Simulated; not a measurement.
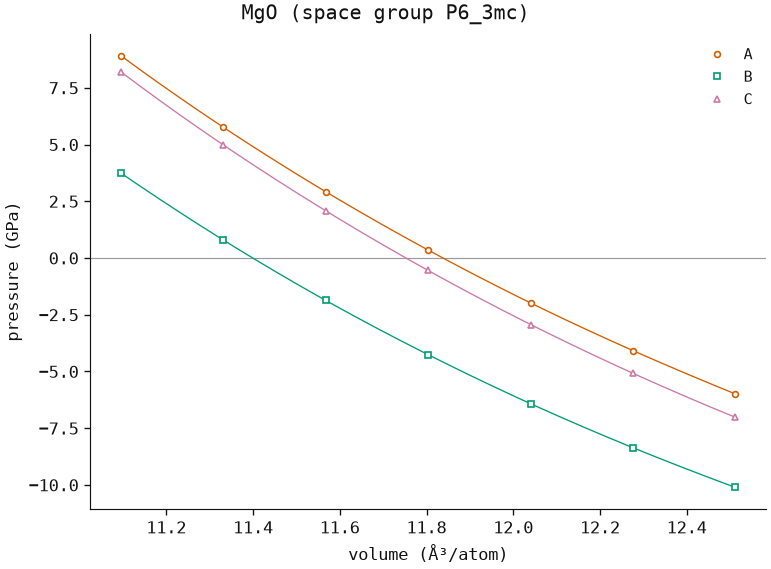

Plotted: pressure against volume, with one curve for each functional, for MgO (space group P6_3mc). The labels are replaced by letters. In alphabetical order the cases are: LDA; PBEsol; r2SCAN.

How it was computed, with an electronic-structure code: plane-wave DFT, no spin polarisation; energies at scaled volumes of the given cell, shape and fractions fixed, counted from the fit's minimum, third-order Birch-Murnaghan fit. All runs: no spin polarisation.

k mesh 9×9×6; occupations Fermi–Dirac; smearing width 0.05 eV; potentials built-in PAW.

### Which letter stands for which functional?

A: PBEsol; B: LDA; C: r2SCAN.

Note: shape and atomic fractions are frozen while scaling, which makes layered, chain and framework solids too stiff.

Run times: 24 timed runs behind this (inputs of 4 atoms) took 2 to 41 s of wall time each (median 3.4 s), on one thread of Intel Xeon at 2.3 GHz. The hosts were shared, and the program was a development build.
